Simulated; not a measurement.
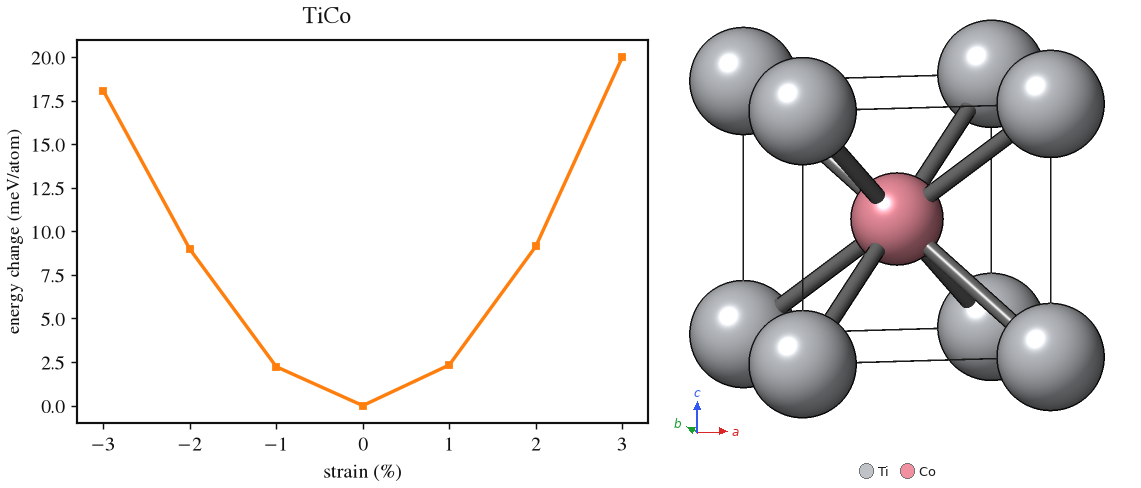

Plotted: energy change against strain for TiCo, space group Pm-3m (No. 221). The cell is drawn beside the plot.

The given structure:
```
CELL_PARAMETERS angstrom
2.98559 0.00000 0.00000
0.00000 2.98559 0.00000
0.00000 0.00000 2.98559
ATOMIC_POSITIONS crystal
Ti 0.00000 0.00000 0.00000
Co 0.50000 0.50000 0.50000
```

Method: energy, stress and cell of a relaxed crystal along a series of strains, atoms and what the cell freedom names relaxed within the symmetry; stress is positive in compression; plane waves with PAW datasets, Γ-centred k mesh; energies extrapolated to zero smearing. Level: PBE, collinear spin. The state reached is ferromagnetic.

wave cutoff 420 eV; k mesh 18×18×18; occupations Gaussian; smearing width 0.1 eV; strain kind biaxial in the ab plane; cell freedom length and tilt of c free.

From this curve and the settings, what does the calculation give for the volume change, c/a and stress xx at the same points?

The volume change rises from −2.56 % at strain −3 % to 3.28 % at 3 %. The c/a falls from 1.0676 at strain −3 % to 0.9451 at 3 %. The stress xx falls from 5.43 GPa at strain −3 % to −7.55 GPa at 3 %, and changes sign near 0 %.

```tsv
strain (%)	volume change (%)	c/a	stress xx (GPa)
-3	-2.56	1.0676	5.43
-2	-1.99	1.0413	4.95
-1	-1.08	1.0195	2.67
0	0.00	1.0000	-0.07
1	1.10	0.9813	-2.74
2	2.23	0.9634	-5.29
3	3.28	0.9451	-7.55
```

Wall-clock times with 2 atoms in the input: PBE single point, 12 s; PBE cell relaxation (6 runs), 81 s to 2.7 min each. They ran on one thread of Intel Xeon 6975P-C (Granite Rapids). Launch command: `dft run input.yaml --threads 1 --pin off --max-ram 2560MiB --backend cpu --events-out ev --progress --plain --runs-dir out`. This isn't a like-for-like benchmark. The hosts were shared, and the program was a development build.
